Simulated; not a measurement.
**Phonon calculation, with input and output: ZnS**

System: ZnS (F-43m, 2 atoms in the cell).
Method: DFT PBE, scalar-relativistic, plane waves, PAW, no spin polarisation.

The structure derives from an entry of the Crystallography Open Database. It belongs to a series of runs on one base structure; here: zone-centre phonons at 2 GPa. Figures and captions count atoms from 1; the log counts them from 0 in places.

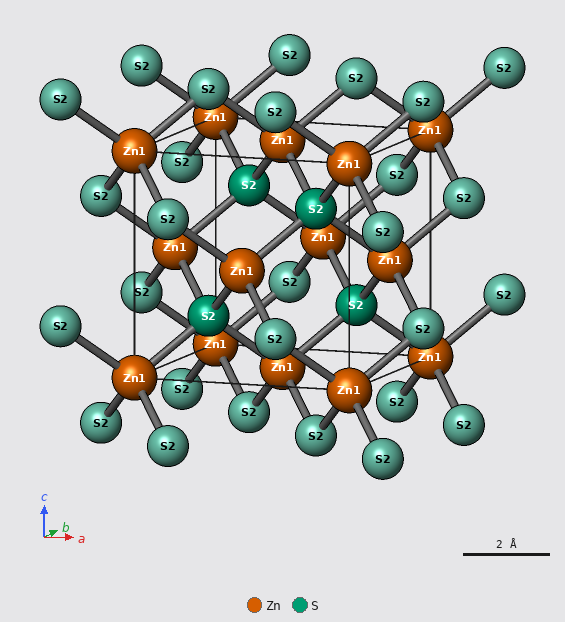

*The structure as given in the input (ball-and-stick view of the cell 4 times as large as that of the calculation, set on its symmetry axes, seen slightly off an axis; neighbours outside the cell are drawn fainter; atoms are numbered from 1 in the order of the input).*

Near neighbours in the crystal (not all of them lie inside the picture): Zn has 4 S at 2.34 Å; S has 4 Zn at 2.34 Å.

Results in brief

- outcome: converged
- space group (tolerance 0.01 Å): F-43m (216)
- electrons treated: 18
- free energy: −4222.7279 eV
- Fermi energy: 5.854 eV
- gap on the k-point mesh: 2.13 eV
- ε∞ (xx, yy, zz): 5.93, 5.93, 5.93
- Born charges (mean of the diagonal): Zn1 (1.99 e); S2 (−1.99 e)
- hardware: 1 thread of Intel Xeon @ 2.50GHz (Skylake/Cascade Lake), 189 GiB of memory available, shared host
- wall time: 2.7 min
- peak memory: 0.66 GiB

Input
```yaml
crystal:
  lattice:
    - [0.0, 2.697336371, 2.697336371]
    - [2.697336371, 0.0, 2.697336371]
    - [2.697336371, 2.697336371, 0.0]
  atoms:
    - { symbol: Zn, position: [0.0, 0.0, 0.0] }
    - { symbol: S, position: [0.75, 0.75, 0.75] }
basis:
  ecutwfc: 420
kpoints:
  mp_grid: { grid: [10, 10, 10] }
hamiltonian:
  xc: pbe
scf:
  occupations: { method: fixed }
output:
  eigenvalues: true
phonons:
  method: dfpt
  dielectric: true
  rigid_motions: translations
  eigenvectors: true
```

Launch command:
```bash
dft run input.yaml --threads 1 --pin off --max-ram 3072MiB --backend cpu --events-out ev --progress --plain --runs-dir out
```

The program's output
```
Engine: dft, x86_64-unknown-linux-gnu
Pseudopotentials: kind: paw
Pseudopotential: Zn, paw, valence charge 12, recommended cutoff 420 eV (normal), Zn.paw
Pseudopotential: S, paw, valence charge 6, recommended cutoff 420 eV (normal), S.paw
Functional definition: PBE
  parameter kappa = 0.804
  parameter beta = 0.06672455060314922
  exchange = pbe_x(kappa = kappa, mu = beta*pi^2/3)
  correlation = pbe_c(beta = beta)
Crystal: 2 atoms, lattice volume = 39.250 Å³
Basis set: ecut = 420 eV, 749 PW (Γ), exchange–correlation on 54×54×54 points (8 copies of the dense FFT grid, shifted against one another)
Bands: 13, of which v1, the nominal top of the filled ones, is band 9 counted from 1 (8 counted from 0)
Symmetry: 24 space group operations
k-points: 171 of 1000 (irreducible under 4 space group operations, time reversal used)
Non-local potential: Zn, projectors of the file, l = 0: 2, l = 1: 2, l = 2: 3, l = 3: 1
Non-local potential: S, projectors of the file, l = 0: 2, l = 1: 2, l = 2: 2
PAW form: soft (Blöchl's): semilocal exchange-correlation on the pseudo side does not see the compensation charge
PAW one-centre angular grid: Zn, 590 points (default); XC on 64 Gauss nodes
PAW one-centre angular grid: S, 110 points (default); XC on 64 Gauss nodes
Initial density: superposition of atomic densities (neutral atoms: chi_scale 0, normalization atom), corrected by the library's trained network
Initial wavefunctions: pseudopotential atomic-orbital guess
Functional: x = pbe(κ = 0.804, μ = 0.2195149727645171), c = pbe(β = 0.06672455060314922)
SCF iter   1: F=—  HF=-4222.727802 eV  |F-HF|=—  |Δ(HF+E_count)|=         —  Δρ=5.98e-4  dr2=1.81e-4  ethr=1.77e-3  ⟨swp⟩=5.0  Hψ=11925  notcnv=0  defer=330
preconditioner: auto → none  [insulator: Δε(μ)=2.124 eV  Ē_g=12.227 eV  n_scr=14 (ndim 8)  ℏωp=25.1 eV  f_vac=0.026  ε∞_Penn≈5.2]
SCF iter   2: F=—  HF=-4222.727837 eV  |F-HF|=—  |Δ(HF+E_count)|=   3.50e-5  Δρ=4.95e-4  dr2=4.53e-5  ethr=1.01e-6  ⟨swp⟩=2.2  Hψ=5542  notcnv=0  defer=330
SCF iter   3: F=—  HF=-4222.727862 eV  |F-HF|=—  |Δ(HF+E_count)|=   2.49e-5  Δρ=1.59e-4  dr2=6.73e-6  ethr=2.52e-7  ⟨swp⟩=2.0  Hψ=3618  notcnv=0  defer=328
SCF iter   4: F=—  HF=-4222.727868 eV  |F-HF|=—  |Δ(HF+E_count)|=   6.52e-6  Δρ=6.60e-5  dr2=8.76e-7  ethr=3.74e-8  ⟨swp⟩=2.0  Hψ=3591  notcnv=0
SCF iter   5: F=—  HF=-4222.727871 eV  |F-HF|=—  |Δ(HF+E_count)|=   2.86e-6  Δρ=3.07e-5  dr2=2.85e-7  ethr=4.87e-9  ⟨swp⟩=2.0  Hψ=3762  notcnv=0
SCF iter   6: F=—  HF=-4222.727872 eV  |F-HF|=—  |Δ(HF+E_count)|=   3.84e-7  Δρ=3.38e-6  dr2=2.09e-9  ethr=1.58e-9  ⟨swp⟩=3.0  Hψ=3762  notcnv=0
SCF iter   7: F=-4222.727872 eV  HF=-4222.727872 eV  |F-HF|=5.73e-11  |Δ(HF+E_count)|=   8.52e-9  Δρ=5.35e-7  dr2=9.39e-11  ethr=1.00e-12  ⟨swp⟩=6.5  Hψ=15438  notcnv=0
SCF 1 converged in 7 iterations: F = -4222.727872 eV  dr2 = 9.39e-11
  greatest PAW one-centre occupation: 0.983 electrons in one spin orbital (limit 2), on the Zn atom at site 0 (counted from 0), in its partial waves of l = 2
NSCF: frozen V_eff on 2 k-points
DFPT response loops at Γ: preconditioner auto → none (the input reference at scf.mixing.eps_inf says where Resta's filter doesn't serve); β = 0.50; Broyden in place of MSR1
── the response to a field inside a basis, on 10×10×10 k-points: an SCF that follows is theirs, and a resumed run solves both again ──
Bands: 10, of which v1, the nominal top of the filled ones, is band 9 counted from 1 (8 counted from 0)
k-points: 110 of 1000 (irreducible under 6 space group operations, time reversal used)
Initial density: handed on by an earlier stage of this run
Initial wavefunctions: pseudopotential atomic-orbital guess (no wavefunctions were taken with the density)
Eigensolver: Dense (110 Hₖ)
SCF iter   1: F=—  HF=-4222.727579 eV  |F-HF|=—  |Δ(HF+E_count)|=         —  Δρ=2.09e-4  dr2=5.81e-6  ethr=1.00e-1
preconditioner: auto → none  [insulator: Δε(μ)=2.356 eV  Ē_g=9.903 eV  n_scr=14 (ndim 8)  ℏωp=25.1 eV  f_vac=0.025  ε∞_Penn≈7.4]
SCF iter   2: F=—  HF=-4222.727577 eV  |F-HF|=—  |Δ(HF+E_count)|=   1.49e-6  Δρ=2.57e-4  dr2=1.21e-5  ethr=3.23e-8
SCF iter   3: F=—  HF=-4222.727579 eV  |F-HF|=—  |Δ(HF+E_count)|=   1.78e-6  Δρ=8.94e-5  dr2=2.61e-6  ethr=3.23e-8
SCF iter   4: F=-4222.727577 eV  HF=-4222.727577 eV  |F-HF|=1.02e-8  |Δ(HF+E_count)|=   2.12e-6  Δρ=1.16e-5  dr2=3.26e-8  ethr=1.45e-8
SCF 1 converged in 4 iterations: F = -4222.727577 eV  dr2 = 3.26e-8
DFPT response loops at Γ: mixed as the last ones told, above
SCF converged after 7 iterations
Free energy (F): -4222.727872 eV
Harris-Foulkes:  -4222.727872 eV  (|F-HF|=5.73e-11)
Internal energy: -4222.727872 eV  (E = F + TS)
E sigma→0 (E₀):  -4222.727872 eV
Fermi energy:    5.854265 eV
--- Per-component energies (eV) ---
  E_band       = 6.002540
  E_kinetic    = 238.500341
  E_local      = -2037.518377  (includes V_loc(G=0)·N_el)
  E_nonlocal   = 642.674781
  E_hartree    = 852.104292
  E_xc         = -234.507121
  E_vxc        = -139.694981  (∫ρ·V_xc dr)
  E_paw        = -2428.435064  (= ΣΔE_a)
  E_vpaw       = -402.167287  (= ΣTr[D̂ρ^β])
  E_aug_tail   = -0.000367  (compensation charges beyond the density's cutoff)
  E_ewald      = -1255.546356
  E_smearing   = -0.000000  (= −TS)
  E_closure    = 0.000000  (closes the sum)
  Σ components = -4222.727872   (vs F -4222.727872, Δ=0.00e0)
--- Band table (eV; the first three rows and the last of 171) ---
  k-point 0: bands = ["-7.3251", "-0.5011", "-0.5011", "-0.5011", "0.0056", "0.0056", "5.8543", "5.8543", "5.8543", "7.9861", "12.2199", "12.2199", "12.2199"]
  k-point 1: bands = ["-7.2488", "-0.5016", "-0.4871", "-0.4871", "0.0043", "0.0043", "5.0627", "5.7561", "5.7561", "8.5960", "12.1345", "12.3907", "12.3907"]
  k-point 2: bands = ["-7.0382", "-0.4846", "-0.4526", "-0.4526", "0.0043", "0.0043", "3.7004", "5.5178", "5.5178", "9.2441", "12.3763", "12.7306", "12.7306"]
  k-point 170: bands = ["-6.0985", "-0.3671", "-0.2447", "-0.0407", "-0.0299", "0.3675", "1.2302", "2.8862", "3.5949", "11.3932", "11.8962", "13.3819", "14.7967"]
--- Phonons (Γ-DFPT): 2 representative perturbations + reference, on 171 of 1000 k-points (Σ response iterations 6) ---
  k mesh reduced under 4 symmetry operations, with k and −k counted as one. Each operation leaves every solved perturbation unchanged. A smaller set is not considered because the run solves the response to a homogeneous field
  ASR residual: 4.500e-4 → 0.000e0 eV/Å²; symmetrization residual: 1.089e-6 eV/Å²
  ASR residual per site (eV/Å²): 1.18e-4 4.50e-4
  Γ frequencies (cm⁻¹): 0.00 0.00 0.00 272.86 272.86 272.86
  ε∞ (high-frequency dielectric tensor):
        5.930431     0.000000     0.000000
        0.000000     5.930431     0.000000
        0.000000     0.000000     5.930431
  ε⁰ (static dielectric tensor: ions relaxed, cell fixed):
        9.021914     0.000000     0.000000
        0.000000     9.021914     0.000000
        0.000000     0.000000     9.021914
  ε⁰ − ε∞ (ionic part):
        3.091483    -0.000000     0.000000
       -0.000000     3.091483     0.000000
        0.000000     0.000000     3.091483
  softest optical mode at Γ: 272.86 cm⁻¹; the repairs (sum rule, projections) moved no ω² at Γ by more than (1.97 cm⁻¹)²
  Born effective charges Z* (e; rows j = field, columns β = displacement):
    site 0:
         1.98734   -0.00000    0.00000
         0.00000    1.98734    0.00000
         0.00000    0.00000    1.98734
    site 1:
        -1.98734    0.00000   -0.00000
        -0.00000   -1.98734   -0.00000
        -0.00000   -0.00000   -1.98734
  Z* charge neutrality: 4.039e-4 e pre-enforcement
  solved inside a basis spanned on kpoints, on 10×10×10 k-points, its susceptibility summed on 14×14×14: ε∞ is read to err by 1.5e-2, Z* by 1.3e-2 e (field_mesh: kpoints solves on kpoints); Z* is corrected for what the basis lacks
  optical modes at Γ without the LO–TO term, one row a degenerate level:
      ω (cm⁻¹)  modes    IR ((D/Å)²/amu)
        272.86      3            12.7073
  optical modes at Γ + LO–TO along q̂ = [1.0000, 0.0000, 0.0000]:
      ω (cm⁻¹)  modes    IR ((D/Å)²/amu)
        272.86      2             8.4716
        336.55      1             4.2358
  optical modes at Γ + LO–TO along q̂ = [0.0000, 1.0000, 0.0000]:
      ω (cm⁻¹)  modes    IR ((D/Å)²/amu)
        272.86      2             8.4716
        336.55      1             4.2358
  optical modes at Γ + LO–TO along q̂ = [0.0000, 0.0000, 1.0000]:
      ω (cm⁻¹)  modes    IR ((D/Å)²/amu)
        272.86      2             8.4716
        336.55      1             4.2358
```

File optical_modes.tsv
```
# format = dft-optical-modes/1
# cell_volume_ang3 = 3.924960776743862e1
# eps_inf = 5.930431477432217e0 5.551115123125783e-17 2.4575249243004766e-17 5.551115123125783e-17 5.930431477432217e0 1.0177044392397268e-16 2.4575249243004766e-17 1.0177044392397268e-16 5.930431477432219e0
# One row of degenerate optical modes each, rigid motions of the cell and of its bodies left out; wavenumber_inv_cm is that of the modes' mean omega^2, negative where that is. nan stands for what is not given.
# A row whose q is 0 0 0 is without the LO-TO term; the others hold that term of the approach to the zone centre along q, a Cartesian unit vector.
# oscillator_strength: the sum of Re conj(p) p^T over the row's modes, p that of Z* e/sqrt(mass) over the atoms, about the cell's centre of mass, e the mode's unit eigenvector; ir_intensity: its trace, 23.0708 in its unit to 1 in that of the other. The rows at q 0 0 0 hold the undamped dielectric function at nu cm^-1, of a cell of V A^3: eps_inf + (4.92064e7/V) sum oscillator_strength/(nu_row |nu_row| - nu^2). That is of the vibrations: a cell of net charge Q e and mass M amu holds -(4.92064e7/V) Q^2/(M nu^2) besides, of its free fall, and where the turns of a body are left out the sum lacks their strength.
# q_x	q_y	q_z	wavenumber_inv_cm	degeneracy	ir_intensity[(D/angstrom)^2/amu]	oscillator_strength_xx[e^2/amu]	oscillator_strength_xy[e^2/amu]	oscillator_strength_xz[e^2/amu]	oscillator_strength_yy[e^2/amu]	oscillator_strength_yz[e^2/amu]	oscillator_strength_zz[e^2/amu]
0e0	0e0	0e0	2.728634872433481e2	3	1.2707338872388522e1	1.8359936024413806e-1	-1.0767921737508237e-19	1.4348284244923953e-18	1.8359936024413803e-1	3.8163916471489756e-17	1.83599360244138e-1
1e0	0e0	0e0	2.7286348724334806e2	2	8.471559248259013e0	6.028696929932514e-36	-4.27782386664975e-19	9.611800711108331e-19	1.83599360244138e-1	0e0	1.83599360244138e-1
1e0	0e0	0e0	3.365515716067753e2	1	4.235779624129508e0	1.8359936024413806e-1	3.2010316928989266e-19	4.7364835338156185e-19	5.580958389679639e-37	8.257999311368395e-37	1.2219147297830944e-36
0e0	1e0	0e0	2.7286348724334806e2	2	8.471559248259013e0	1.8359936024413806e-1	3.2010316928989266e-19	1.4348284244923949e-18	5.580958389679639e-37	-4.383156579018827e-30	1.8359936024413795e-1
0e0	1e0	0e0	3.365515716067753e2	1	4.235779624129505e0	9.96723355121958e-37	-4.27782386664975e-19	-1.0952776018093155e-35	1.8359936024413795e-1	4.70080754258386e-18	1.2035767185152188e-34
0e0	0e0	1e0	2.728634872433481e2	2	8.471559248259013e0	1.8359936024413806e-1	-1.0767921737508179e-19	4.736483533815616e-19	1.8359936024413795e-1	1.0384115236743416e-16	5.873228127494866e-32
0e0	0e0	1e0	3.365515716067752e2	1	4.235779624129508e0	5.0319735748105624e-36	-6.257323359840121e-34	9.611800711108339e-19	7.781061455807602e-32	-1.1952396852960485e-16	1.8359936024413806e-1
```

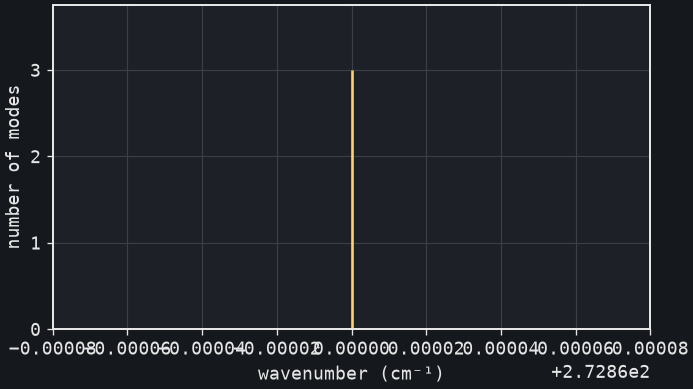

*Optical phonons at the zone centre (no LO–TO term); neighbouring modes closer than 3 cm⁻¹ are counted in one stick.*

3 modes from 273 to 273 cm⁻¹, none imaginary.

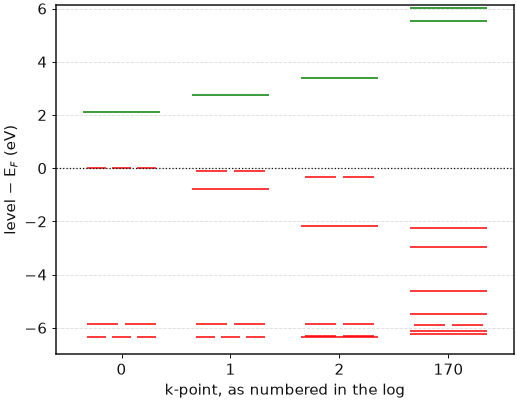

*Kohn–Sham levels near the Fermi level (dotted) at the few k-points that the log prints; levels within 0.02 eV of each other stand side by side.*

Among these points the highest filled and lowest empty levels are 2.13 eV apart, which is the gap on the mesh.
